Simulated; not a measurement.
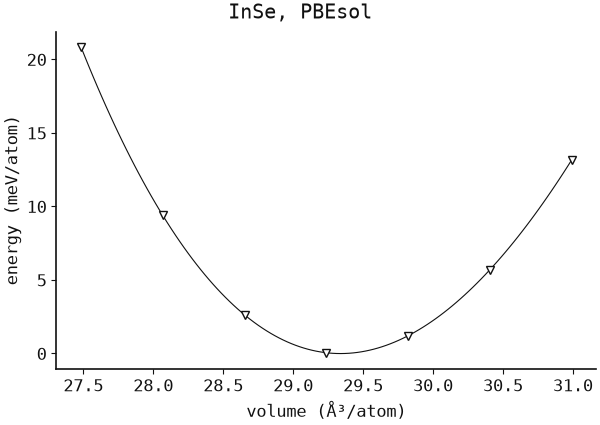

The picture above shows the energy against volume for InSe, space group R3m (No. 160).

Cell as given: a = 8.750 Å, b = 8.750 Å, c = 8.750 Å, α = 26.43°, β = 26.43°, γ = 26.43°; 4 atoms.

Method: all-electron LAPW DFT, no spin polarisation; energies at scaled volumes of the given cell, shape and fractions fixed, counted from the fit's minimum, third-order Birch-Murnaghan fit. Level: PBEsol.

```tsv
setting	value
k mesh	8×8×8
occupations	Fermi–Dirac
smearing width	0.05 eV
potentials	all electron LAPW, scalar relativistic
program settings	basis error eV/atom 0.002
```

This calculation gives: equilibrium volume 29.34 Å³/atom and bulk modulus 50.3 GPa.

Now the level changes from PBEsol to LDA. How do these quantities change?

The equilibrium volume falls from 29.34 to 28.41 Å³/atom (−3.2 %) and the bulk modulus rises from 50.3 to 54.9 GPa (+9.1 %).

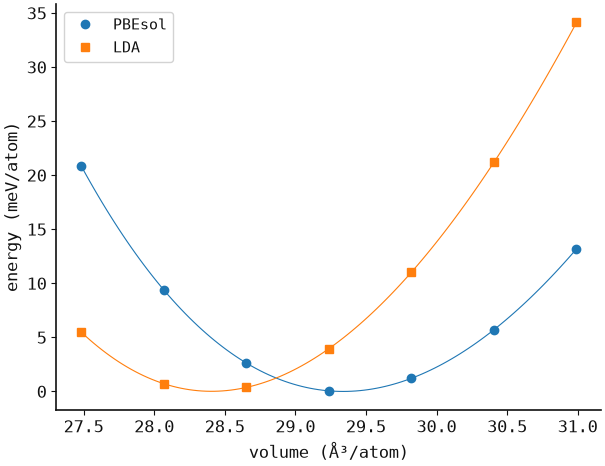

The two results together.

For both, limits of the calculation: the atomic fractions, and in a volume scan the shape, are frozen while scaling, which makes layered, chain and framework solids too stiff.

V0 and the bulk modulus come from third-order Birch–Murnaghan fits.

Wall time of the runs with 4 atoms in the input: LDA equation of state, 7.5 min; PBEsol equation of state, 7.9 min. They ran on 2 threads of Intel Xeon Platinum 8375C (Ice Lake). Each time covers all that its run computed. The hosts were shared with other jobs. The program was a development build.
